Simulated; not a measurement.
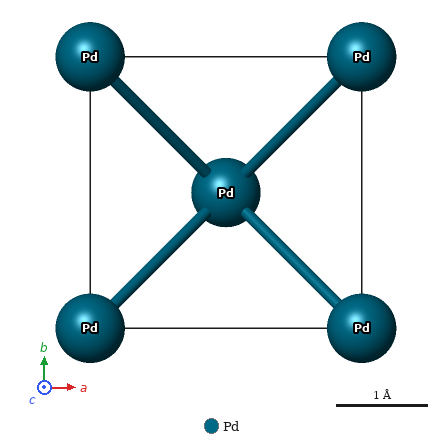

Ball-and-stick drawing of the structure, looking along the c axis. The conventional unit cell is drawn as a box.

Cell dimensions are a = 2.99 Å, b = 2.99 Å, c = 2.99 Å, α = 90.00°, β = 90.00°, γ = 90.00°.

The composition is Pd.

State the lattice type.

Answer. Body-centred cubic.

To which atoms is each Pd bonded?

Answer. Each Pd has eight Pd in a cubic arrangement at about 2.6 Å. Some metal-metal contacts may not be counted.

How do the bonded atoms link up through the crystal?

Answer. The bonds build a three-dimensional framework.

Its origin is a structure as deposited in the Crystallography Open Database, with elements exchanged, so it need not be a known form of the compound. The cell was then strained or its atoms displaced on purpose. It went into a calculation with the program.

At this level of theory the cell isn't at rest (compressed, at 34 GPa), so its distances can differ from those at equilibrium, the more so the softer the solid.

Run time: the PBE single point behind this took 6.6 s of wall time on one thread (processor not recorded). Launch command: `dft run input.yaml --threads 1 --pin off --max-ram 1331MiB --backend cpu --events-out ev --progress --plain --runs-dir out`. The program was a development build.
